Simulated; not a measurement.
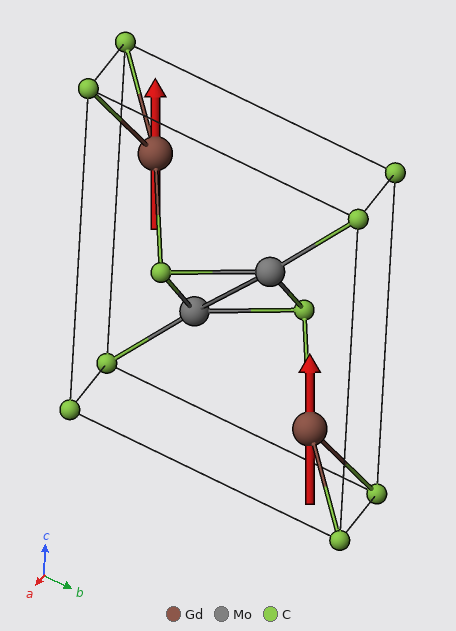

Structure drawing (ball-and-stick), viewed slightly off an axis. The frame is the cell (the run's own, in a reduced setting); atoms at its boundary are shown with their periodic copies. Arrows are the site magnetic moments above 0.25 μB (those induced on non-metal atoms are left out); longer means larger, and red and blue are up and down (without spin-orbit coupling the axis itself is arbitrary).

This is the state reached for Gd2Mo2C3. Run with DFT PBE, scalar-relativistic, plane waves, PAW and these settings: an energy cutoff of 420 eV, k-points about 0.20 Å⁻¹ apart, Gaussian smearing of 0.05 eV, collinear spins.

Q: Read the magnetic state from the picture.

A: Ferromagnetic (within this cell). Site moments: 2 Gd +6.9 μB. The net spin moment of the whole cell is 14.0 μB, including what lies between the atoms and on sites without an arrow.

The cell started as a measured structure from the Crystallography Open Database. The cell was then strained or its atoms displaced on purpose. It went into a calculation with the program.

At this level of theory the cell isn't at rest (force components up to 0.8 eV/Å), so its distances can differ from those at equilibrium, the more so the softer the solid, and its magnetic state may change on relaxation.

Cost: the PBE single point behind this (7 atoms in its input) took 42 s (wall time) on 4 threads of Intel Xeon Platinum 8559C (Emerald Rapids), with a peak memory of 2.4 GiB. The command was `dft run input.yaml --threads 4 --pin off --max-ram 8192MiB --backend cpu --events-out ev --progress --plain --runs-dir out`. The host was shared with other jobs. The program was a development build.
